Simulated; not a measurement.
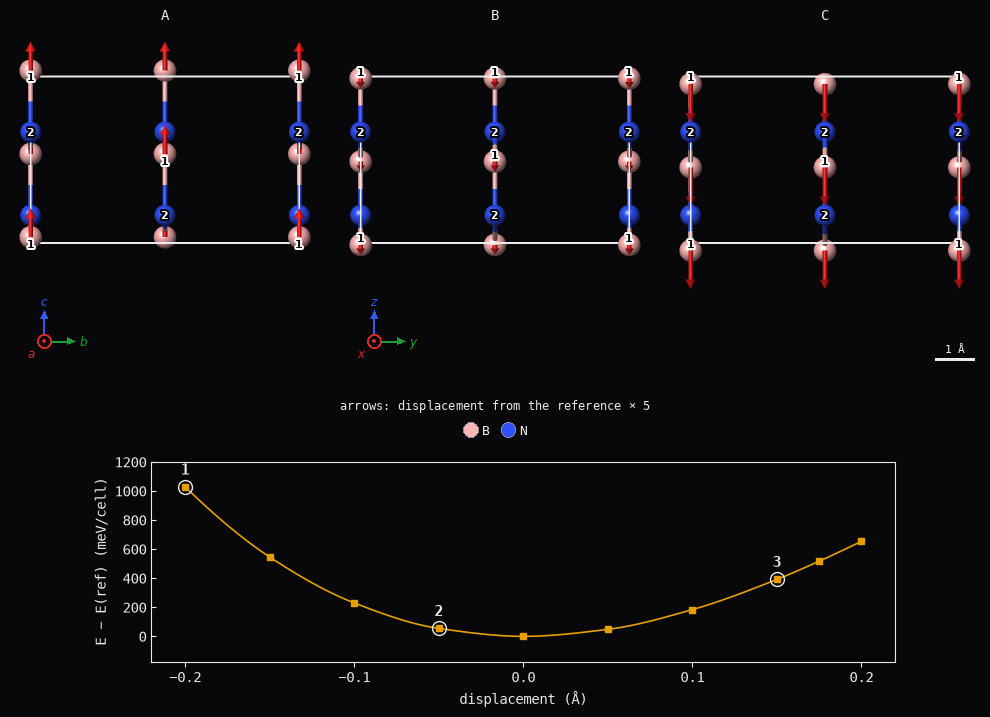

A crystal of BN (Fmm2): the whole B sublattice is shifted rigidly, along Cartesian [0 0 1], all else fixed. The frames are shuffled; the numbered points of the plot belong to them. A ball-and-stick model of the conventional cell (4 times the calculation's cell), repeated 1 × 1 × 1 with one cell outlined, seen along the a axis. Red arrows: displacements from the reference. Lengths and directions refer to the drawn axes.

Level of theory: DFT LDA, scalar-relativistic, plane waves, PAW. (plane-wave cutoff 420 eV; k-point mesh 12 × 12 × 12; occupations gaussian; smearing width 0.05 eV; no spin polarisation). Energies (free energies at the smearing named) are counted from the cell as listed in its source, which wasn't relaxed.

**Which frame belongs to which numbered point?**

Point 1 is frame C (the displacement −0.20 Å, 1028 meV/cell); 2 is frame B (the displacement −0.05 Å, 55 meV/cell); 3 is frame A (the displacement 0.15 Å, 392 meV/cell). The lowest computed point lies at the displacement 0.00 Å (0 meV/cell). At the ends of the scan the energy is 1028 meV/cell (−0.20 Å) and 654 meV/cell (0.20 Å). The curvature at zero is about 41 eV/Å² per cell. The well is lopsided: at ±0.200 Å the energy is 1.6 times higher on the negative side. At the highest point the shortest interatomic distance is 1.24 Å, against 1.44 Å in the reference. The distortion keeps the space group Fmm2.

Cost: 10 of the runs behind this (LDA single point; inputs of 2 atoms) took 4.1 to 6.7 s of wall time each (median 4.6 s), on one thread (processor not recorded). The program was a development build.
